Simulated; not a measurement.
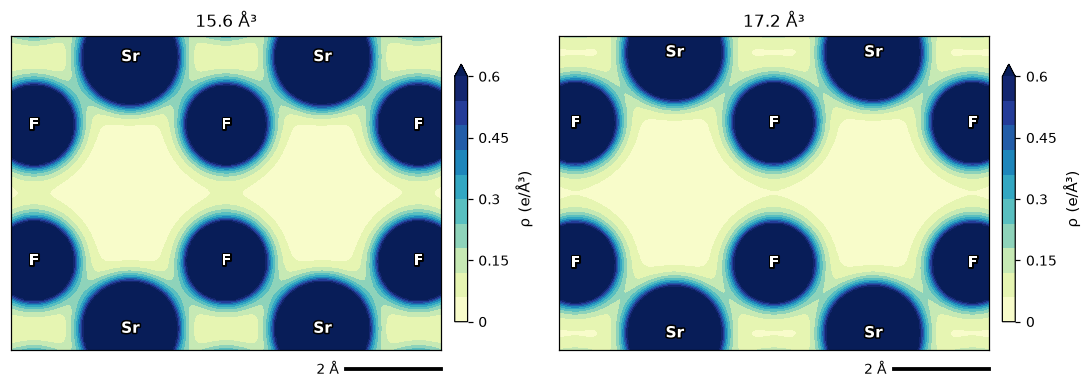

SrF₂. The valence pseudo-density of cells scaled evenly to different volumes (given per atom above each panel), on the (101̄) plane of each (indices in the axes of the cell below), at one length scale and on one colour scale.

These are results of an electronic-structure code, the program Kohn-Sham DFT of a periodic cell, r2SCAN with D3(BJ), built-in PAW, not measurements.

Core electrons are frozen (PAW), and the valence fields are smoothed inside the atomic spheres.

The largest cell:

```
CELL_PARAMETERS angstrom
0.00000 2.95667 2.95667
2.95667 0.00000 2.95667
2.95667 2.95667 0.00000
ATOMIC_POSITIONS crystal
Sr 0.00000 0.00000 0.00000
F 0.75000 0.75000 0.75000
F 0.25000 0.25000 0.25000
```

| volume (Å³/atom) | Sr–F contact in the plane (Å) | ρ at its midpoint (e/Å³) | pressure (GPa) | gap on the mesh (eV) | 
| --- | --- | --- | --- | --- |
| 15.61 | 2.477 | 0.237 | 2.2 | 7.80 | 
| 16.58 | 2.528 | ? | ? | ? | 
| 17.23 | 2.561 | 0.193 | −4.7 | 7.26 | 

Question: What values belong in the row with question marks?

Answer: Over the known rows ln ρ falls by 2.44 per Å of Sr–F distance (the line through the two), which gives 0.209 e/Å³ at 2.528 Å; the calculation gives 0.209 e/Å³. For the pressure, a straight line in volume between the neighbouring rows gives −1.9 GPa; the calculation gives −2.4, lower because pressure rises ever faster on compression. For the gap on the mesh, a straight line in volume between the neighbouring rows gives 7.48 eV; the calculation gives 7.47.

Timing: 3 timed runs behind this (r2SCAN+D3(BJ) single point; inputs of 3 atoms) needed 2.6 to 3.9 s of wall time each, on 2 threads of AMD EPYC 7R43 (Zen 3). Launch command: `dft run input.yaml --threads 2 --pin off --max-ram 5120MiB --backend cpu --events-out ev --progress --plain --runs-dir out`. The hosts were shared with other jobs. The program was a development build.
